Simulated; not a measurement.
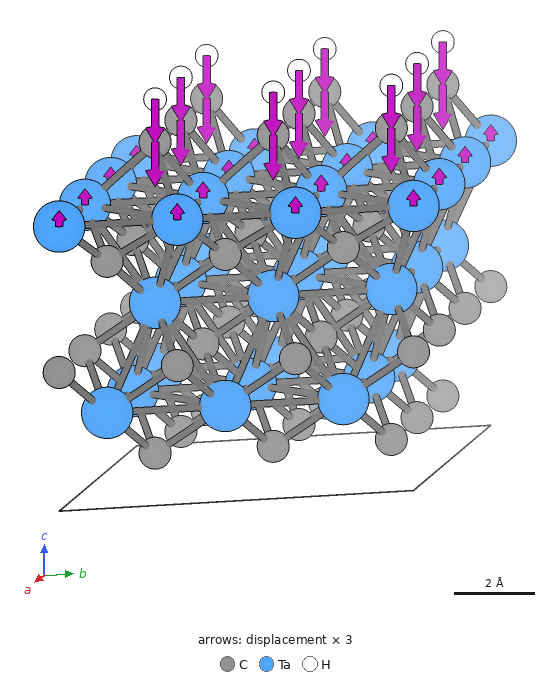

This is a constrained relaxation of a slab of composition Ta$_{3}$HC$_{4}$ (cut from the Fm-3m phase). The starting structure is drawn; purple arrows show the displacements, 3 times their true length.

A ball-and-stick model of the 3 × 3 repeat of the cell, outlined in the plane, without the vacuum, seen slightly off an axis.

Case: CH put at a hollow Ta-Ta-Ta site. The slab is the (1 1 1) face of TaC with CH on it. 3 atoms are held fixed.

The calculation used an electronic-structure code, DFT PBEsol, scalar-relativistic, plane waves, PAW.

Input file:
```yaml
crystal:
  lattice:
    - [3.1393032032, 0.0, 0.0]
    - [-1.5696516016, 2.7187163241, 0.0]
    - [0.0, 0.0, 26.5080758298]
  atoms:
    - { symbol: C, position: [0.3333333333, 0.6666666667, 0.3206569973] }
    - { symbol: Ta, position: [0.6666666667, 0.3333333333, 0.3690050997] }
    - { symbol: C, position: [0.0, 0.0, 0.4173532022] }
    - { symbol: Ta, position: [0.3333333333, 0.6666666667, 0.4664262615] }
    - { symbol: C, position: [0.6666666667, 0.3333333333, 0.5158297939] }
    - { symbol: Ta, position: [0.0, 0.0, 0.558787492] }
    - { symbol: C, position: [0.3333333333, 0.6666666667, 0.6221644044] }
    - { symbol: H, position: [0.3333333333, 0.6666666667, 0.6636611923] }
basis:
  ecutwfc: 420
kpoints:
  mp_grid: { grid: [9, 9, 1] }
hamiltonian:
  xc: pbesol
scf:
  occupations: { method: gaussian, width: 0.1 }
output:
  forces: true
  eigenvalues: true
relax:
  adjacent_minimum: "off"
  f_tol: 0.03
  max_steps: 70
  constraints: [{ sites: [0, 1, 2] }]
efield:
  axis: 3
  dipole_correction: true
  ramp_width: 0.04
```

Launched with:
```bash
dft run input.yaml --threads 2 --pin off --max-ram 5120MiB --backend cpu --events-out ev --progress --plain --runs-dir out
```

Question: What happened in the run?

Answer: Over 5 accepted moves (6 points after the start) the energy falls by 1.077 eV per cell of the calculation. Largest force component left free by the constraints: 4.2 eV/Å at the start, 0.0029 eV/Å at the end. 1 step only repeated the SCF at the same geometry. The largest moves, 0.39 Å, are those of C7 and H8. C7 goes along the normal (−c). By element the largest moves are C 0.39 Å, H 0.39 Å, Ta 0.14 Å. The cell stays as it was. Among the contacts that change: Ta6–C7 2.471 → 2.144 Å, Ta4–Ta6 3.046 → 3.184 Å, C5–Ta6 2.141 → 2.242 Å, Ta2–Ta4 3.155 → 3.134 Å. Bond angles that change, for instance: Ta6–C7–Ta6 78.9° → 94.1°, Ta6–C7–H8 132.8° → 122.3°, Ta6–C5–Ta6 94.3° → 88.9°. The run took 37 s on 2 threads of Arm Neoverse V1, on a shared host, peak memory 0.47 GiB.

Limits of the set-up: the periodic images lie only 3.1 Å apart, so the values are limited by the cell's size.
